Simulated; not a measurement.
System: TaN, space group P-62m (No. 189).

Starting cell:
```
Ta N
1.0
     5.19600    0.00000    0.00000
    -2.59800    4.49990    0.00000
     0.00000    0.00000    2.91100
Ta N
3 3
Direct
  0.33333 0.66667 0.50000
  0.66667 0.33333 0.50000
  0.00000 0.00000 0.00000
  0.39280 0.00000 0.00000
  0.60720 0.60720 0.00000
  0.00000 0.39280 0.00000
```

Input of one of the runs behind the figure:
```
crystal:
  lattice:
    - [5.2132634551, 0.0, 0.0]
    - [-2.6066317275, 4.5148185887, 0.0]
    - [0.0, 0.0, 2.9206711674]
  atoms:
    - { symbol: Ta, position: [0.3333333333, 0.6666666667, 0.5] }
    - { symbol: Ta, position: [0.6666666667, 0.3333333333, 0.5] }
    - { symbol: Ta, position: [0.0, 0.0, 0.0] }
    - { symbol: "N", position: [0.39285, 0.0, 0.0] }
    - { symbol: "N", position: [0.60715, 0.60715, 0.0] }
    - { symbol: "N", position: [0.0, 0.39285, 0.0] }
kpoints:
  mp_grid: { grid: [6, 6, 9] }
scf:
  occupations: { method: fermi_dirac, width: 0.01 }
hamiltonian:
  xc: pbe
  pseudopotentials: { kind: paw }
output:
  forces: true
  stress: true
  eigenvalues: true
  efg: { contact_densities: true }
  write_density: true
  write_potential: true
  elf: true
  volumetric_format: npy
```

Command:
```bash
dft run input.yaml --threads 2 --pin off --max-ram 6144MiB --backend cpu --events-out ev --progress --plain --runs-dir out
```

Computed with an electronic-structure code: periodic Kohn-Sham DFT of a crystal at fixed atoms, scaled to the stated factor times the given cell; pressure positive in compression. Level: PBE.

- method: frozen-core PAW
- relativity: scalar
- k mesh: 6×6×9
- occupations: Fermi–Dirac
- smearing width: 0.01 eV
- wave cutoff: 420 eV
- PAW set: soft_2

V(given) is 11.34 Å³/atom.

What does the calculation give for the pressure against V/V(given)? The V/V(given) takes the values 0.94, 0.98, 1.01, 1.04.

The pressure falls from 28.4 GPa at V/V(given) 0.94 to −7.1 GPa at 1.04, and changes sign near 1.02.

| V/V(given) | pressure (GPa) |
| --- | --- |
| 0.94 | 28.4 |
| 0.98 | 12.0 |
| 1.01 | 1.7 |
| 1.04 | −7.1 |

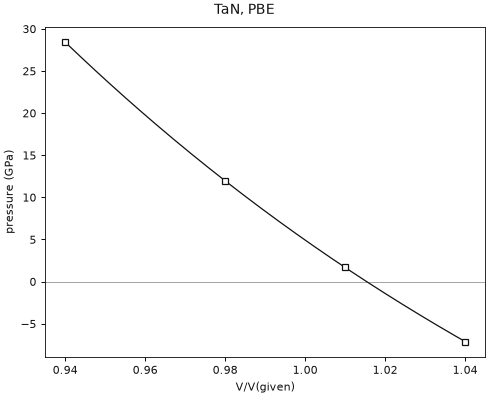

Caveats: field gradient without spin-orbit coupling on heavy atoms; no gap: field gradients move with the k mesh; no spin-orbit coupling on heavy atoms; the atomic fractions, and in a volume scan the shape, are frozen while scaling, which makes layered, chain and framework solids too stiff.

Timing: 4 timed runs behind this (inputs of 6 atoms) took 5 to 6.7 s of wall time each, on 2 threads of Arm Neoverse V1. The hosts were shared, and the program was a development build.
